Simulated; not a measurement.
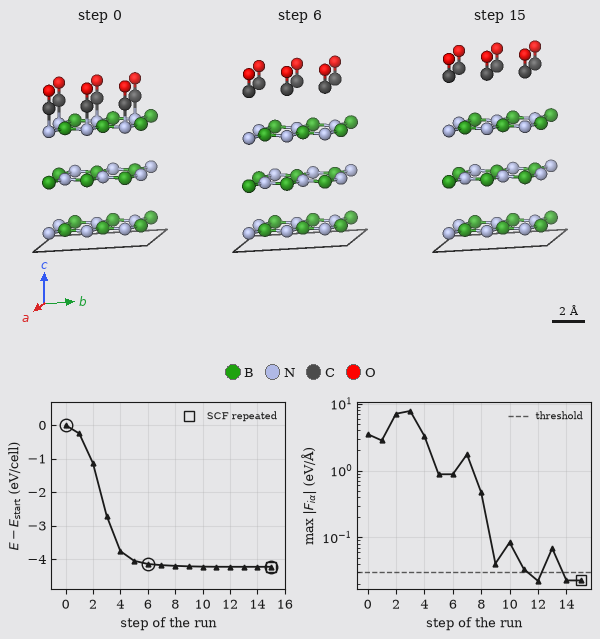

Frames of a constrained relaxation of a slab of composition B3CN3O, marked on the history of the run. The picture is a ball-and-stick view of the 2 × 3 repeat of the cell, outlined in the plane, without the vacuum, seen slightly off an axis.

2 atoms are held fixed.

These are results of DFT PBE+D3(BJ), scalar-relativistic, plane waves, PAW; settings changed, not measurements.

Input file:
```yaml
crystal:
  lattice:
    - [2.5064380638, 0.0, 0.0]
    - [-1.2532190319, 2.1706390363, 0.0]
    - [0.0, 0.0, 26.7668480153]
  atoms:
    - { symbol: B, position: [0.3333333333, 0.6666666667, 0.3175570016] }
    - { symbol: "N", position: [0.6666666667, 0.3333333333, 0.3175570016] }
    - { symbol: B, position: [0.6666666667, 0.3333333333, 0.4411585556] }
    - { symbol: "N", position: [0.3333333333, 0.6666666667, 0.4411585556] }
    - { symbol: B, position: [0.3333333333, 0.6666666667, 0.5647601095] }
    - { symbol: "N", position: [0.6666666667, 0.3333333333, 0.5647601095] }
    - { symbol: C, position: [0.6666666667, 0.3333333333, 0.6215467733] }
    - { symbol: O, position: [0.6666666667, 0.3333333333, 0.6645103677] }
basis:
  ecutwfc: 420
kpoints:
  mp_grid: { grid: [12, 12, 1] }
hamiltonian:
  xc: pbe
  dispersion: d3bj
scf:
  occupations: { method: tetrahedron_uncorrected }
  lower_state_search: standard
output:
  forces: true
  eigenvalues: true
relax:
  adjacent_minimum: "off"
  f_tol: 0.03
  max_steps: 70
  constraints: [{ sites: [0, 1] }]
efield:
  axis: 3
  dipole_correction: true
  ramp_width: 0.04
```

Launched with:
```bash
dft run input.yaml --threads 1 --pin off --max-ram 2560MiB --backend cpu --events-out ev --progress --plain --runs-dir out
```

### Describe the path.

The largest moves, 2.09 Å, are those of C7 and O8. C7 goes along the normal (+c). By element the largest moves are C 2.09 Å, O 2.07 Å, B 0.05 Å, N 0.05 Å. The lattice vectors keep their values. Some distances before and after: N6–C7 1.520 → 3.556 Å, B5–C7 2.099 → 3.839 Å, C7–O8 1.150 → 1.134 Å. Bonds break: N6–C7 (1.52 → 3.56 Å). The energy falls by 4.225 eV per cell of the calculation in 14 accepted moves (15 points after the start). The largest force component goes from 3.5 to 0.023 eV/Å. 1 step only repeated the SCF at the same geometry. The forces were under the threshold at step 12, but the run went on from there. From step 0 to 6: C and O atoms move most (1.09 Å), energy −4.141 eV per cell of the calculation. From step 6 to 15: C and O atoms move most (0.99 Å), energy −84.4 meV per cell of the calculation.

```
step  E − E(0), meV/atom  largest force component, eV/Å                         note
   0                0.00                         3.5117                             
   1              -31.16                         2.8185                             
   2             -141.92                         7.0832                             
   3             -338.11                         7.7930                             
   4             -469.73                         3.2921                             
   5             -505.71                         0.8798                             
   6             -517.62                         0.8804                             
   7             -522.02                         1.7458                             
   8             -524.62                         0.4700                             
   9             -526.50                         0.0406                             
  10             -527.50                         0.0840                             
  11             -528.04                         0.0336                             
  12             -528.15                         0.0223                             
  13             -528.18                         0.0687                             
  14             -528.17                         0.0227                             
  15             -528.17                         0.0227  same geometry, SCF repeated
```

The run behind this (8 atoms in its input) took 69 s of wall time on one thread of Intel Xeon 6975P-C (Granite Rapids), with a peak memory of 0.43 GiB. The host was shared, and the program was a development build.
